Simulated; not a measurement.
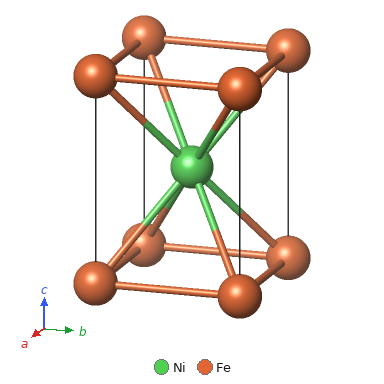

System: FeNi, space group P4/mmm (No. 123). The picture shows the conventional cell.

The given structure:
```xyz
2
Lattice="2.5330 0.0000 0.0000 0.0000 2.5330 0.0000 0.0000 0.0000 3.5820" Properties=species:S:1:pos:R:3 pbc="T T T"
Ni    1.2665    1.2665    1.7910
Fe    0.0000    0.0000    0.0000
```

Method: all-electron LAPW DFT, collinear spins; energies at scaled volumes of the given cell, shape and fractions fixed, counted from the fit's minimum, third-order Birch-Murnaghan fit. Level: r2SCAN, collinear spin.

- k mesh: 10×10×8
- occupations: Fermi–Dirac
- smearing width: 0.05 eV
- potentials: all electron LAPW, scalar relativistic
- program settings: basis error eV/atom 0.001

What does the calculation give for the energy and pressure against volume? The volume takes the values 10.80, 11.03, 11.26, 11.49, 11.72, 11.95, 12.18 Å³/atom.

A third-order Birch–Murnaghan fit gives V0 = 11.14 Å³/atom, B0 = 208 GPa and B′ = 5.2. The energy is 7.19 meV/atom at volume 10.80 Å³/atom and 52.21 meV/atom at 12.18 Å³/atom; the lowest computed point is at volume 11.03 Å³/atom (0.74 meV/atom). The pressure falls from 6.94 GPa at volume 10.80 Å³/atom to −14.70 GPa at 12.18 Å³/atom, and changes sign near 11.15 Å³/atom.

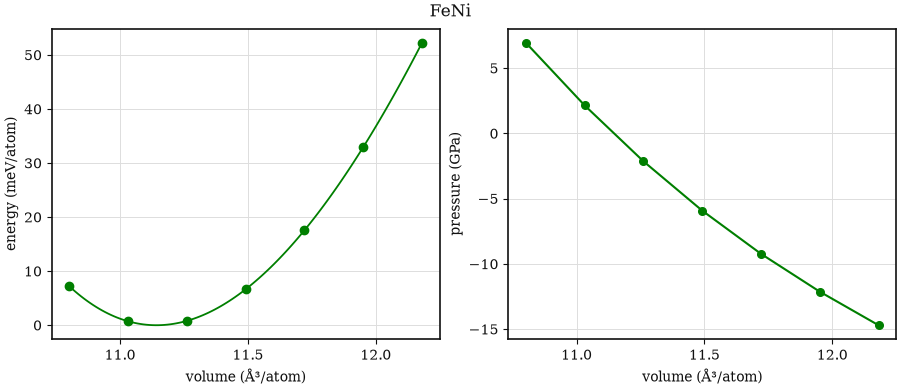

Limits of the calculation: shape and atomic fractions are frozen while scaling, which makes layered, chain and framework solids too stiff.

Time and hardware: the r2SCAN equation of state behind this (2 atoms in its input) needed 8.3 min of wall time on 2 threads of Intel Xeon Platinum 8259CL (Skylake/Cascade Lake). The host was shared with other jobs. The program was a development build.
